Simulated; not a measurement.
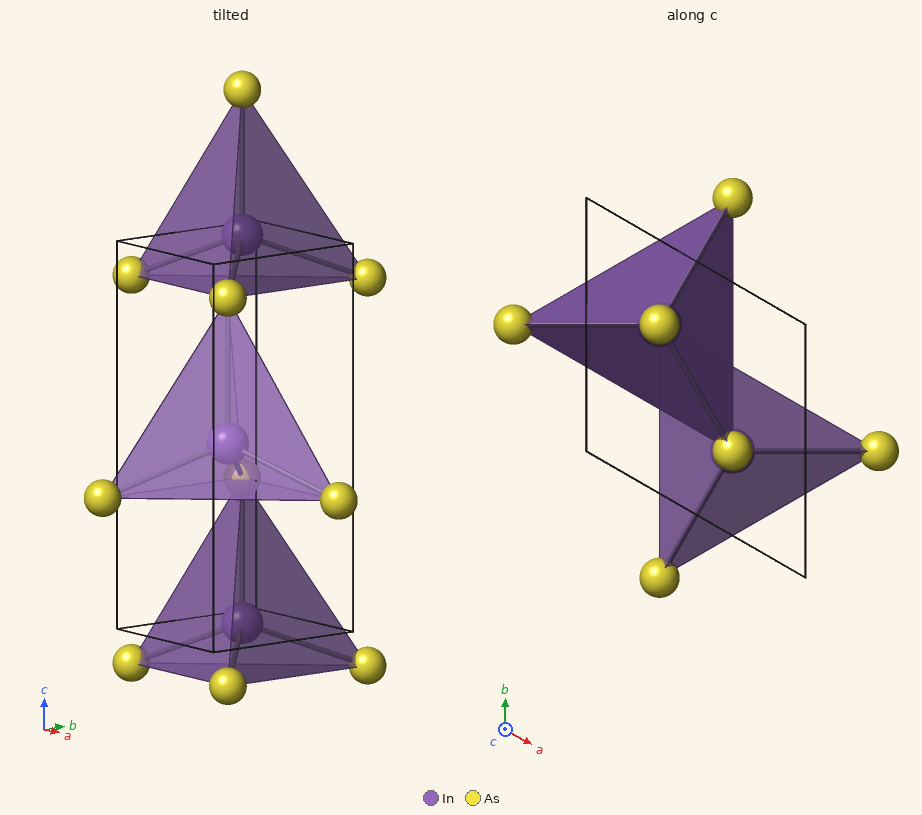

We look at a polyhedral model of the crystal slightly off an axis and along the c axis. The edges of the conventional unit cell are marked. A few atoms beyond the faces are included. Cell: a = 4.31 Å, b = 4.31 Å, c = 7.08 Å, α = 90.00°, β = 90.00°, γ = 120.00°.

The structure was taken from a structure listed in the Materials Project. Earlier steps of the study may have refined or changed the cell and positions. It went into a calculation with the program.

Q: What is this?

A: Its composition is InAs. The structure has P6_3mc (No. 186) symmetry and a primitive hexagonal lattice. Type of structure: wurtzite. Atoms per cell: 4 (2 In, 2 As). The polyhedra are InAs4 tetrahedra; they share corners. Each In atom has four As in a tetrahedral arrangement at about 2.6 Å around it. Each As atom has four In in a tetrahedral arrangement at about 2.6 Å around it.

Theory: DFT r2SCAN, scalar-relativistic, plane waves, PAW. Numerical settings: plane waves up to 500 eV, a 12×12×6 k-point grid, Gaussian smearing of 0.01 eV, no spin polarisation.

Q: What is the band gap, if any?

A: A semiconductor at this level, with a gap of 0.14 eV, direct.

Q: List the Bader charges.

A: In +0.85 e; As -0.85 e.

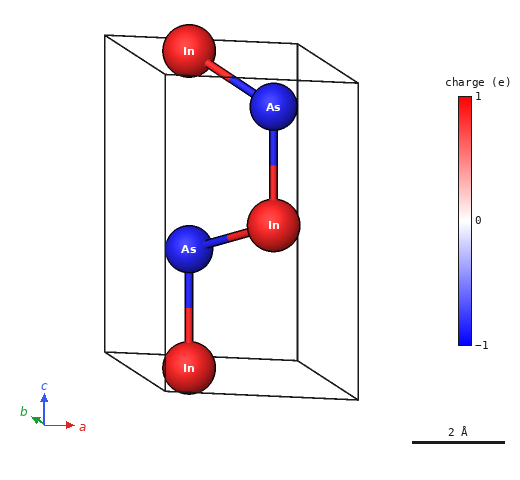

The atoms coloured by those charges. The run's cell of 4 atoms is drawn.

Q: Do the forces and the stress vanish for this geometry?

A: Yes. All forces vanish to within 0.01 eV/Å. The pressure is 0.0 GPa, close to zero.

Timing: the r2SCAN single point behind this (4 atoms in its input) took 3.7 min of wall time on one thread of Intel Xeon Platinum 8375C (Ice Lake), with a peak memory of 1 GiB. Command: `dft run input.yaml --threads 1 --pin off --max-ram 2560MiB --backend cpu --events-out ev --progress --plain --runs-dir out`. The host was shared with other jobs. The program was a development build.
